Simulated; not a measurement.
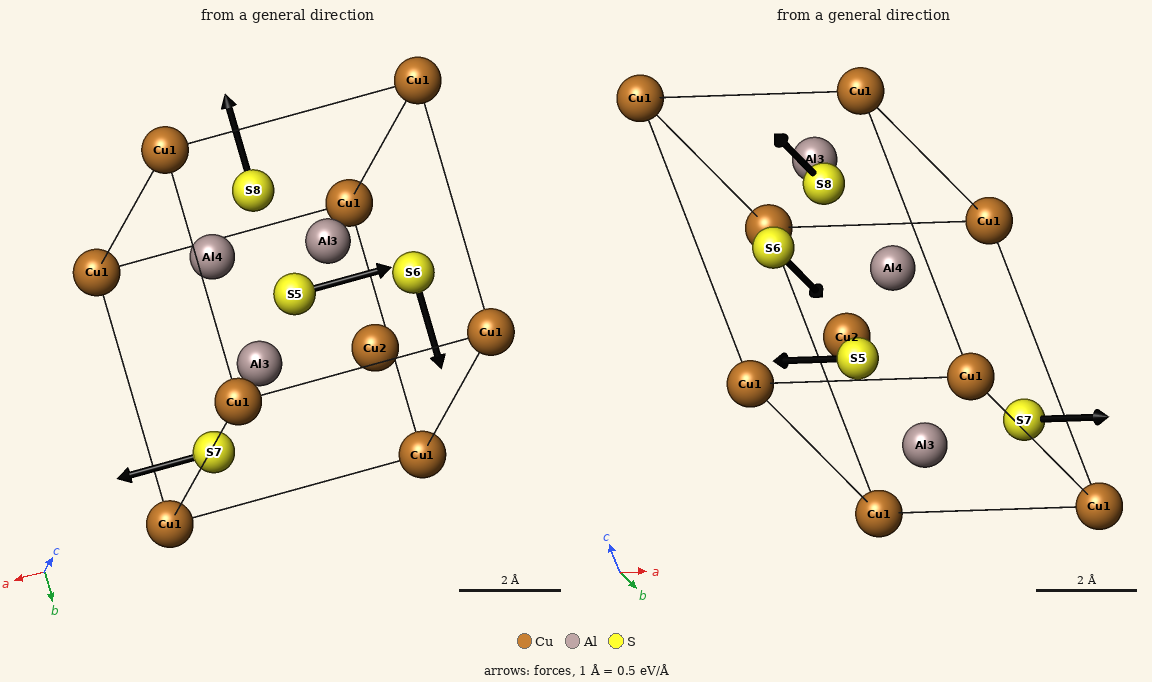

The image is a spheres-only drawing of a crystal, viewed from two general directions. The wireframe shows the cell (the run's own, in a reduced setting). The arrows are the computed forces on the atoms.

System: AlCuS2. Run with DFT, PAW plane waves, r2SCAN and these settings: plane waves to 500 eV, k-points about 0.24 Å⁻¹ apart, Fermi-Dirac smearing of 0.019 eV, no spin polarisation.

**Is this an equilibrium geometry?**

No. The atoms still feel forces of up to about 0.82 eV/Å, far above a usual threshold of 0.01 to 0.03 eV/Å.

**On which atom is the force largest?**

All S atoms, about 0.82 eV/Å.

Note that this is a structure as deposited in the Crystallography Open Database, scaled to 96.6 % of the listed volume, and that it hasn't been relaxed. It went into a calculation with the program.

Time and hardware: the run behind this (8 atoms in its input) took 1.7 min on one thread (processor not recorded). Command: `dft run input.yaml --threads 1 --pin off --max-ram 2560MiB --backend cpu --events-out ev --progress --plain --runs-dir out`. The program was a development build.
